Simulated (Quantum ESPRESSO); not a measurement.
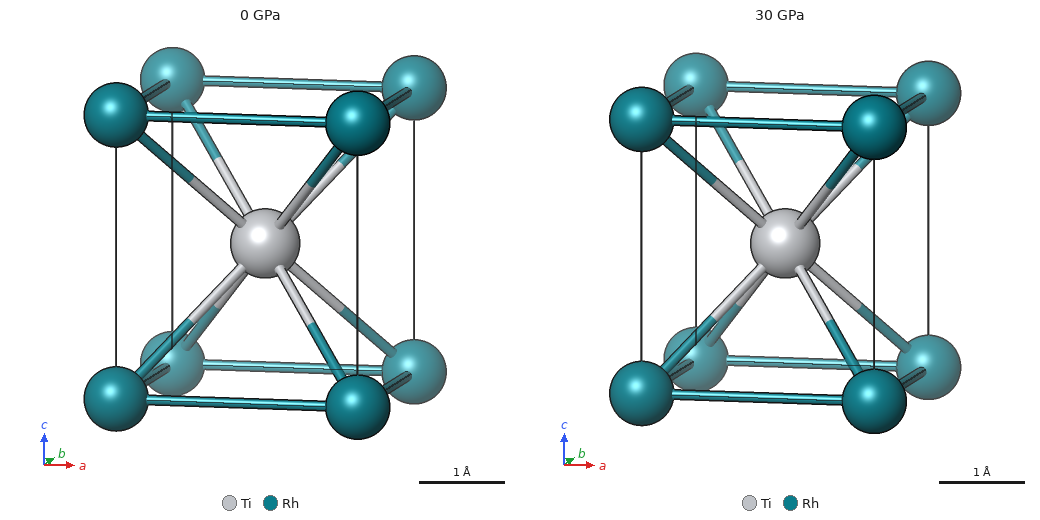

TiRh, space group P4/mmm (No. 123), relaxed (cell and atoms) under a series of hydrostatic pressures; the conventional cell is drawn at the lowest and the highest, to one scale (sticks follow a distance rule). The start was a structure as deposited in the Crystallography Open Database.

Alike in all runs: Quantum ESPRESSO 7.5; functional PBEsol; potentials GBRV 1.5 PBEsol; cutoff 707 eV; k mesh 9 × 9 × 8 on the run's cell of 2 atoms; occupations fermi-dirac, width 0.05 eV; no spin polarisation; no spin-orbit coupling.

| pressure (GPa) | volume (Å³/atom) | a (Å) | c (Å) |
| --- | --- | --- | --- |
| 0.0 | 14.445 | 2.922 | 3.383 |
| 2.0 | 14.312 | 2.913 | 3.373 |
| 5.0 | 14.123 | 2.900 | 3.359 |
| 10.0 | 13.837 | 2.880 | 3.336 |
| 20.0 | ? | ? | ? |
| 30.0 | 12.920 | 2.813 | 3.264 |

Fit a third-order Birch-Murnaghan equation to the rows given and use it to fill in the volume that is left out.

Answer. The fit gives V0 = 14.44 Å³/atom, B0 = 212 GPa and B0′ = 4.3, which puts the volume at 20.0 GPa at 13.34 Å³/atom. The run gave volume 13.339 Å³/atom; a 2.845 Å; c 3.297 Å.

Which axis yields most up to 30 GPa?

Answer. The axes shrink nearly alike: a −3.7 %, c −3.5 %, against −10.6 % in volume.

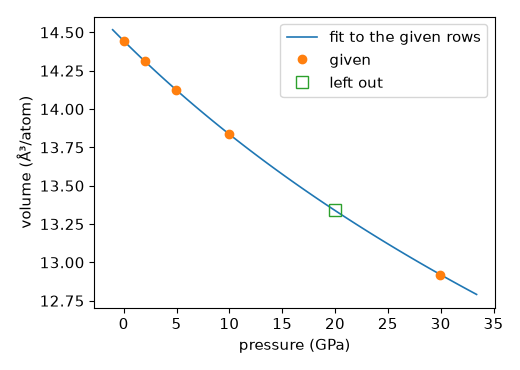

Volume against pressure, with the fit. The structure was kept in its own symmetry, so a change to another phase within this range wouldn't be seen.

Timing: 6 timed runs behind this (PBEsol cell relaxation; inputs of 2 atoms) took 5.7 to 9 min of wall time each (median 7.2 min), on 2 MPI ranks of Intel Xeon at 2.5 GHz (Skylake/Cascade Lake). Launch command: `OMP_NUM_THREADS=1 mpirun -n 2 pw.x -nk 2 -in pw.in > pw.out`. The hosts were shared, so the times are rough.
